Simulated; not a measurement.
# Geometry relaxation, with input and output: ZrO2 (part 1 of 2)

System: ZrO2 (Fm-3m, 3 atoms in the cell).
Method: DFT PBE, scalar-relativistic, plane waves, PAW, no spin polarisation.

The structure derives from an entry of the Crystallography Open Database. It belongs to a series of runs on one base structure; here: relaxed at -1 GPa. Figures and captions count atoms from 1; the log counts them from 0 in places.

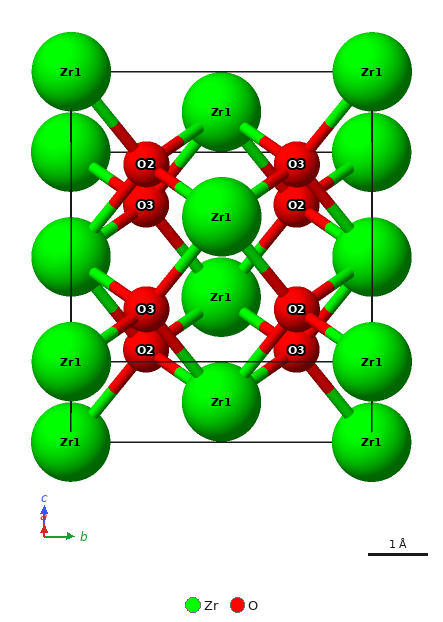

*The input geometry (ball-and-stick view of the cell 4 times as large as that of the calculation, set on its symmetry axes, seen at an oblique angle; atoms are numbered from 1 in the order of the input).*

Summary:

| quantity | value |
| --- | --- |
| outcome | converged |
| space group (tolerance 0.01 Å) | Fm-3m (225) |
| electrons treated | 24 |
| free energy | −5323.8198 eV |
| Fermi energy | 11.838 eV |
| gap on the k-point mesh | 3.31 eV |
| pressure | −1.00 GPa |
| final volume | 33.62 Å³ |
| largest force (length of the vector) at the end | under 0.001 eV/Å |
| final cell | a = 3.623 Å, b = 3.623 Å, c = 3.623 Å, α = 60.00°, β = 60.00°, γ = 60.00° |
| hardware | 1 thread of Intel Xeon (Granite Rapids), 32 GiB of memory available, shared host |
| wall time | 3.5 s |
| peak memory | 0.35 GiB |

The input:
```yaml
crystal:
  lattice:
    - [0.0, 2.5578981966, 2.5578981966]
    - [2.5578981966, 0.0, 2.5578981966]
    - [2.5578981966, 2.5578981966, 0.0]
  atoms:
    - { symbol: Zr, position: [0.0, 0.0, 0.0] }
    - { symbol: O, position: [0.25, 0.25, 0.25] }
    - { symbol: O, position: [0.75, 0.75, 0.75] }
basis:
  ecutwfc: 420
kpoints:
  mp_grid: { grid: [8, 8, 8] }
hamiltonian:
  xc: pbe
scf:
  occupations: { method: fixed }
output:
  forces: true
  stress: true
  eigenvalues: true
relax:
  adjacent_minimum: "off"
  f_tol: 0.001
  max_steps: 60
  cell: { stress_tol: 0.02, p_target: -1.0 }
```

Command:
```bash
dft run input.yaml --threads 1 --pin off --max-ram 3072MiB --backend cpu --events-out ev --progress --plain --runs-dir out
```

Log:
```
Engine: dft, x86_64-unknown-linux-gnu
Pseudopotentials: kind: paw
Pseudopotential: Zr, paw, valence charge 12, recommended cutoff 420 eV (normal), Zr.paw
Pseudopotential: O, paw, valence charge 6, recommended cutoff 420 eV (normal), O.paw
Functional definition: PBE
  parameter kappa = 0.804
  parameter beta = 0.06672455060314922
  exchange = pbe_x(kappa = kappa, mu = beta*pi^2/3)
  correlation = pbe_c(beta = beta)
Crystal: 3 atoms, lattice volume = 33.472 Å³
Basis set: ecut = 420 eV, 645 PW (Γ), exchange–correlation on 50×50×50 points (8 copies of the dense FFT grid, shifted against one another)
Bands: 16, of which v1, the nominal top of the filled ones, is band 12 counted from 1 (11 counted from 0)
Symmetry: 48 space group operations
Space group: Fm-3m (ITA 225), of the structure as read, at distance tolerance 3.2e-5 Å
k-points: 29 of 512
Non-local potential: Zr, projectors of the file, l = 0: 3, l = 1: 2, l = 2: 2, l = 3: 2
Non-local potential: O, projectors of the file, l = 0: 2, l = 1: 2, l = 2: 1
PAW form: soft (Blöchl's): semilocal exchange-correlation on the pseudo side does not see the compensation charge
PAW one-centre angular grid: Zr, 590 points (default); XC on 64 Gauss nodes
PAW one-centre angular grid: O, 110 points (default); XC on 64 Gauss nodes
Initial density: superposition of atomic densities (neutral atoms: chi_scale 0, normalization atom), corrected by the library's trained network
Initial wavefunctions: pseudopotential atomic-orbital guess
Functional: x = pbe(κ = 0.804, μ = 0.2195149727645171), c = pbe(β = 0.06672455060314922)
SCF iter   1: F=—  HF=-5323.820960 eV  |F-HF|=—  |Δ(HF+E_count)|=         —  Δρ=2.16e-3  dr2=1.07e-3  ethr=1.77e-3  ⟨swp⟩=4.0  Hψ=2034  notcnv=0  defer=58
preconditioner: auto → none  [insulator: Δε(μ)=3.350 eV  Ē_g=17.156 eV  n_scr=14 (ndim 8)  ℏωp=30.1 eV  f_vac=0.025  ε∞_Penn≈4.1]
SCF iter   2: F=—  HF=-5323.820325 eV  |F-HF|=—  |Δ(HF+E_count)|=   6.35e-4  Δρ=1.47e-3  dr2=5.78e-4  ethr=4.48e-6  ⟨swp⟩=2.0  Hψ=1098  notcnv=0  defer=58
SCF iter   3: F=—  HF=-5323.820210 eV  |F-HF|=—  |Δ(HF+E_count)|=   1.15e-4  Δρ=5.63e-4  dr2=1.92e-5  ethr=2.41e-6  ⟨swp⟩=2.0  Hψ=696  notcnv=0  defer=58
SCF iter   4: F=—  HF=-5323.820361 eV  |F-HF|=—  |Δ(HF+E_count)|=   1.51e-4  Δρ=1.52e-4  dr2=1.46e-6  ethr=7.99e-8  ⟨swp⟩=2.0  Hψ=715  notcnv=0  defer=20
iter 5 did not close the SCF: its close was put off for the readings that it lacked (scf_convergence_deferred on its scf_iter line)
SCF iter   5: F=-5323.820367 eV  HF=-5323.820367 eV  |F-HF|=4.72e-8  |Δ(HF+E_count)|=   6.39e-6  Δρ=1.36e-5  dr2=1.61e-8  ethr=6.08e-9  ⟨swp⟩=2.0  Hψ=812  notcnv=0  defer=27
SCF iter   6: F=-5323.820367 eV  HF=-5323.820367 eV  |F-HF|=1.39e-9  |Δ(HF+E_count)|=   5.71e-8  Δρ=2.88e-6  dr2=2.05e-9  ethr=6.70e-11  ⟨swp⟩=4.5  Hψ=2182  notcnv=0
SCF 1 converged in 6 iterations: F = -5323.820367 eV  dr2 = 2.05e-9
  greatest PAW one-centre occupation: 0.995 electrons in one spin orbital (limit 2), on the Zr atom at site 0 (counted from 0), in its partial waves of l = 0
relax step   1: F+E_penalty+E_count = -5323.82036716 eV  Δ(F+E_penalty+E_count) = +0.000e0 eV  max|allowed force component| = 2.506e-18 eV/Å  Δτ_max = 0.0000 Å  P = +0.008 GPa  Ω = 33.472 Å³  (6 SCF iters, dr2 threshold 1.00e-7 eV, accepted)
Crystal: 3 atoms, lattice volume = 33.640 Å³
Initial density: handed on by an earlier stage of this run
Initial wavefunctions: those handed on with the density
iter 1 solved again at ethr=9.25e-7 eV; its pass at ethr=3.10e-3 eV (dr2=2.22e-4 eV) is discarded
SCF iter   1: F=—  HF=-5323.818967 eV  |F-HF|=—  |Δ(HF+E_count)|=         —  Δρ=7.97e-4  dr2=1.78e-4  ethr=9.25e-7  ⟨swp⟩=2.6  Hψ=2296  notcnv=0  defer=51
preconditioner: auto → none  [insulator: Δε(μ)=3.296 eV  Ē_g=17.104 eV  n_scr=14 (ndim 8)  ℏωp=30.0 eV  f_vac=0.027  ε∞_Penn≈4.1]
SCF iter   2: F=—  HF=-5323.819051 eV  |F-HF|=—  |Δ(HF+E_count)|=   8.40e-5  Δρ=4.99e-4  dr2=7.53e-5  ethr=7.44e-7  ⟨swp⟩=2.0  Hψ=719  notcnv=0  defer=51
SCF iter   3: F=—  HF=-5323.819034 eV  |F-HF|=—  |Δ(HF+E_count)|=   1.73e-5  Δρ=1.22e-4  dr2=5.17e-6  ethr=3.14e-7  ⟨swp⟩=2.0  Hψ=639  notcnv=0  defer=50
SCF iter   4: F=—  HF=-5323.819034 eV  |F-HF|=—  |Δ(HF+E_count)|=   3.99e-7  Δρ=3.48e-5  dr2=3.41e-7  ethr=2.15e-8  ⟨swp⟩=2.1  Hψ=640  notcnv=0  defer=50
SCF iter   5: F=-5323.819035 eV  HF=-5323.819035 eV  |F-HF|=4.54e-9  |Δ(HF+E_count)|=   2.33e-7  Δρ=4.26e-6  dr2=3.60e-9  ethr=1.25e-9  ⟨swp⟩=6.3  Hψ=2345  notcnv=0
SCF 2 converged in 5 iterations: F = -5323.819035 eV  dr2 = 3.60e-9
relax step   2: F+E_penalty+E_count = -5323.81903468 eV  Δ(F+E_penalty+E_count) = +1.332e-3 eV  max|allowed force component| = 9.445e-18 eV/Å  Δτ_max = 0.0000 Å  P = -1.201 GPa  Ω = 33.640 Å³  energy of the carried Pulay correction = -7.053e-4 eV  (5 SCF iters, dr2 threshold 3.00e-7 eV, accepted)
Crystal: 3 atoms, lattice volume = 33.612 Å³
iter 1 solved again at ethr=2.40e-8 eV; its pass at ethr=3.10e-3 eV (dr2=5.75e-6 eV) is discarded
SCF iter   1: F=—  HF=-5323.819236 eV  |F-HF|=—  |Δ(HF+E_count)|=         —  Δρ=1.30e-4  dr2=4.63e-6  ethr=2.40e-8  ⟨swp⟩=2.0  Hψ=2318  notcnv=0
preconditioner: auto → none  [insulator: Δε(μ)=3.307 eV  Ē_g=17.113 eV  n_scr=14 (ndim 8)  ℏωp=30.0 eV  f_vac=0.025  ε∞_Penn≈4.1]
SCF iter   2: F=—  HF=-5323.819345 eV  |F-HF|=—  |Δ(HF+E_count)|=   1.08e-4  Δρ=7.46e-5  dr2=1.68e-6  ethr=1.93e-8  ⟨swp⟩=2.0  Hψ=696  notcnv=0
SCF iter   3: F=—  HF=-5323.819344 eV  |F-HF|=—  |Δ(HF+E_count)|=   3.85e-7  Δρ=2.03e-5  dr2=1.36e-7  ethr=7.00e-9  ⟨swp⟩=2.0  Hψ=647  notcnv=0
SCF iter   4: F=-5323.819344 eV  HF=-5323.819344 eV  |F-HF|=3.84e-9  |Δ(HF+E_count)|=   1.42e-9  Δρ=5.69e-6  dr2=8.70e-9  ethr=4.19e-10  ⟨swp⟩=5.4  Hψ=1983  notcnv=0
SCF 3 converged in 4 iterations: F = -5323.819344 eV  dr2 = 8.70e-9
relax step   3: F+E_penalty+E_count = -5323.81934427 eV  Δ(F+E_penalty+E_count) = -3.096e-4 eV  max|allowed force component| = 1.022e-17 eV/Å  Δτ_max = 0.0000 Å  P = -1.001 GPa  Ω = 33.612 Å³  energy of the carried Pulay correction = -5.880e-4 eV  (4 SCF iters, dr2 threshold 1.01e-7 eV, accepted)
Initial wavefunctions: pseudopotential atomic-orbital guess (no wavefunctions were taken with the density)
iter 1 solved again at ethr=2.12e-8 eV; its pass at ethr=3.10e-3 eV (dr2=5.09e-6 eV) is discarded
SCF iter   1: F=—  HF=-5323.819703 eV  |F-HF|=—  |Δ(HF+E_count)|=         —  Δρ=2.83e-5  dr2=4.44e-8  ethr=2.12e-8  ⟨swp⟩=3.1  Hψ=3290  notcnv=0  defer=58
preconditioner: auto → none  [insulator: Δε(μ)=3.306 eV  Ē_g=17.112 eV  n_scr=14 (ndim 8)  ℏωp=30.0 eV  f_vac=0.025  ε∞_Penn≈4.1]
SCF iter   2: F=—  HF=-5323.819812 eV  |F-HF|=—  |Δ(HF+E_count)|=   1.10e-4  Δρ=1.37e-5  dr2=7.97e-9  ethr=1.85e-10  ⟨swp⟩=2.0  Hψ=812  notcnv=0  defer=55
SCF iter   3: F=—  HF=-5323.819812 eV  |F-HF|=—  |Δ(HF+E_count)|=   2.51e-8  Δρ=2.55e-6  dr2=3.39e-10  ethr=3.32e-11  ⟨swp⟩=2.0  Hψ=696  notcnv=0  defer=55
SCF iter   4: F=—  HF=-5323.819812 eV  |F-HF|=—  |Δ(HF+E_count)|=   1.06e-9  Δρ=2.77e-7  dr2=8.80e-12  ethr=1.41e-12  ⟨swp⟩=2.0  Hψ=700  notcnv=0  defer=55
SCF iter   5: F=—  HF=-5323.819812 eV  |F-HF|=—  |Δ(HF+E_count)|=  1.46e-11  Δρ=1.90e-7  dr2=1.11e-11  ethr=1.00e-12  ⟨swp⟩=8.4  Hψ=2382  notcnv=0
SCF iter   6: F=-5323.819812 eV  HF=-5323.819812 eV  |F-HF|=1.82e-12  |Δ(HF+E_count)|=    0.00e0  Δρ=6.26e-8  dr2=1.33e-12  ethr=1.00e-12  ⟨swp⟩=4.3  Hψ=1912  notcnv=0
SCF 4 converged in 6 iterations: F = -5323.819812 eV  dr2 = 1.33e-12
relax step   4: F+E_penalty+E_count = -5323.81981240 eV  Δ(F+E_penalty+E_count) = -4.681e-4 eV  max|allowed force component| = 1.349e-17 eV/Å  Δτ_max = 0.0000 Å  P = -0.970 GPa  Ω = 33.612 Å³  stress off target by 3.04e-2 GPa  SCF on the basis re-selected at this cell (its energy is not comparable with the rows above)  (6 SCF iters)
basis re-selected at this cell: Δ(F+E_penalty+E_count) = -4.681e-4 eV, ΔP = +0.031 GPa vs the last step (what re-selecting the basis moved, of the pressure what is left beyond the Pulay correction that the steps carried, after the strain that the cell walked since its last selection, with what the two solves' SCF thresholds leave and, on support functions, any second-order correction that the steps lacked; it is no measure of the basis error at this ecutwfc). This SCF's stress stands 3.04e-2 GPa from its target on what of the cell is left free (relax.cell.stress_tol is 2.00e-2 GPa) and its largest allowed force component is 1.35e-17 eV/Å (relax.f_tol is 1.00e-3 eV/Å): not within both, so this SCF does not close the relaxation
Crystal: 3 atoms, lattice volume = 33.616 Å³
iter 1 solved again at ethr=8.12e-10 eV; its pass at ethr=3.10e-3 eV (dr2=1.95e-7 eV) is discarded
SCF iter   1: F=—  HF=-5323.819659 eV  |F-HF|=—  |Δ(HF+E_count)|=         —  Δρ=2.38e-5  dr2=1.57e-7  ethr=8.12e-10  ⟨swp⟩=1.0  Hψ=2031  notcnv=0
preconditioner: auto → none  [insulator: Δε(μ)=3.305 eV  Ē_g=17.111 eV  n_scr=14 (ndim 8)  ℏωp=30.0 eV  f_vac=0.025  ε∞_Penn≈4.1]
SCF iter   2: F=—  HF=-5323.819768 eV  |F-HF|=—  |Δ(HF+E_count)|=   1.09e-4  Δρ=1.97e-5  dr2=1.21e-7  ethr=6.54e-10  ⟨swp⟩=2.0  Hψ=812  notcnv=0
SCF iter   3: F=—  HF=-5323.819768 eV  |F-HF|=—  |Δ(HF+E_count)|=   2.95e-8  Δρ=3.15e-6  dr2=3.72e-9  ethr=5.05e-10  ⟨swp⟩=2.0  Hψ=625  notcnv=0
SCF iter   4: F=-5323.819768 eV  HF=-5323.819768 eV  |F-HF|=5.88e-10  |Δ(HF+E_count)|=  7.29e-10  Δρ=1.46e-6  dr2=8.27e-10  ethr=9.63e-12  ⟨swp⟩=5.0  Hψ=2111  notcnv=0
SCF 5 converged in 4 iterations: F = -5323.819768 eV  dr2 = 8.27e-10
relax step   5: F+E_penalty+E_count = -5323.81976818 eV  Δ(F+E_penalty+E_count) = +4.422e-5 eV  max|allowed force component| = 1.176e-17 eV/Å  Δτ_max = 0.0000 Å  P = -0.999 GPa  Ω = 33.616 Å³  energy of the carried Pulay correction = -1.805e-5 eV  (4 SCF iters, dr2 threshold 2.31e-9 eV, accepted)
iter 1 solved again at ethr=2.32e-8 eV; its pass at ethr=3.10e-3 eV (dr2=5.57e-6 eV) is discarded
SCF iter   1: F=—  HF=-5323.819658 eV  |F-HF|=—  |Δ(HF+E_count)|=         —  Δρ=6.64e-6  dr2=1.17e-8  ethr=2.32e-8  ⟨swp⟩=3.1  Hψ=3278  notcnv=0  defer=58
SCF iter   2: F=—  HF=-5323.819768 eV  |F-HF|=—  |Δ(HF+E_count)|=   1.11e-4  Δρ=8.70e-6  dr2=2.36e-8  ethr=4.89e-11  ⟨swp⟩=3.4  Hψ=1042  notcnv=0  defer=56
SCF iter   3: F=—  HF=-5323.819768 eV  |F-HF|=—  |Δ(HF+E_count)|=   5.22e-9  Δρ=2.55e-6  dr2=1.70e-9  ethr=4.89e-11  ⟨swp⟩=2.0  Hψ=630  notcnv=0  defer=56
SCF iter   4: F=—  HF=-5323.819768 eV  |F-HF|=—  |Δ(HF+E_count)|=  6.09e-11  Δρ=1.42e-6  dr2=4.26e-10  ethr=7.07e-12  ⟨swp⟩=1.9  Hψ=515  notcnv=0  defer=56
SCF iter   5: F=-5323.819768 eV  HF=-5323.819768 eV  |F-HF|=1.82e-12  |Δ(HF+E_count)|=  1.37e-10  Δρ=6.55e-8  dr2=6.76e-13  ethr=1.00e-12  ⟨swp⟩=6.9  Hψ=2912  notcnv=0
SCF 6 converged in 5 iterations: F = -5323.819768 eV  dr2 = 6.76e-13
relax step   6: F+E_penalty+E_count = -5323.81976818 eV  Δ(F+E_penalty+E_count) = -4.975e-10 eV  max|allowed force component| = 9.445e-18 eV/Å  Δτ_max = 0.0000 Å  P = -0.999 GPa  Ω = 33.616 Å³  stress off target by 8.69e-4 GPa  SCF on the basis re-selected at this cell (its energy is not comparable with the rows above)  (5 SCF iters)
```
